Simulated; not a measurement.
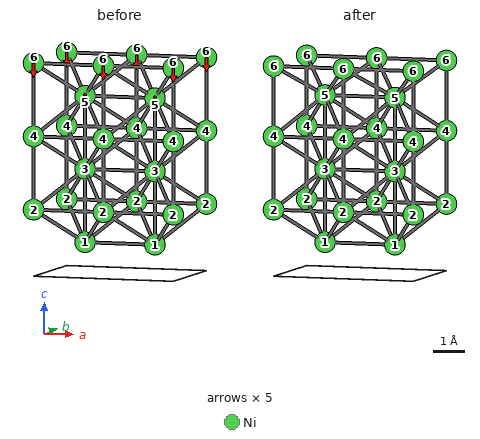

The structure of a slab of composition Ni (cut from the Fm-3m phase) before (left) and after (right) a constrained relaxation, at one scale. The red arrows give the displacements, 5 times their true length.

Style: ball-and-stick. Shown: the 2 × 1 repeat of the cell, outlined in the plane, without the vacuum, slightly off an axis.

Case: clean slab, lower half held. The slab is the (1 1 0) face of Ni. 3 atoms are held fixed.

All numbers below come from DFT PBEsol, scalar-relativistic, plane waves, PAW. Settings: plane-wave cutoff 420 eV; k-point mesh 12 × 8 × 1; occupations gaussian; smearing width 0.1 eV; collinear spin; dipole correction; atoms relaxed in a fixed cell; force threshold 0.03 eV/Å; at most 70 steps.

Question: What changed between the two?

Answer: After 3 accepted moves (4 points after the start) the energy has fallen by 42.9 meV per cell of the calculation. Largest force component left free by the constraints: 0.72 eV/Å at the start, 0.0043 eV/Å at the end. The line search rejected the trial step at point 3 of the run, counted from 0. The atom that moves furthest is Ni6 (0.10 Å along the normal (−c)). The cell doesn't change. Among the contacts that change: Ni4–Ni6 2.449 → 2.349 Å, Ni5–Ni6 2.449 → 2.390 Å, Ni3–Ni5 2.449 → 2.470 Å, Ni4–Ni5 2.449 → 2.460 Å. Cost: 4.9 min on 2 threads of Arm Neoverse V2, on a shared host, peak memory 0.91 GiB.
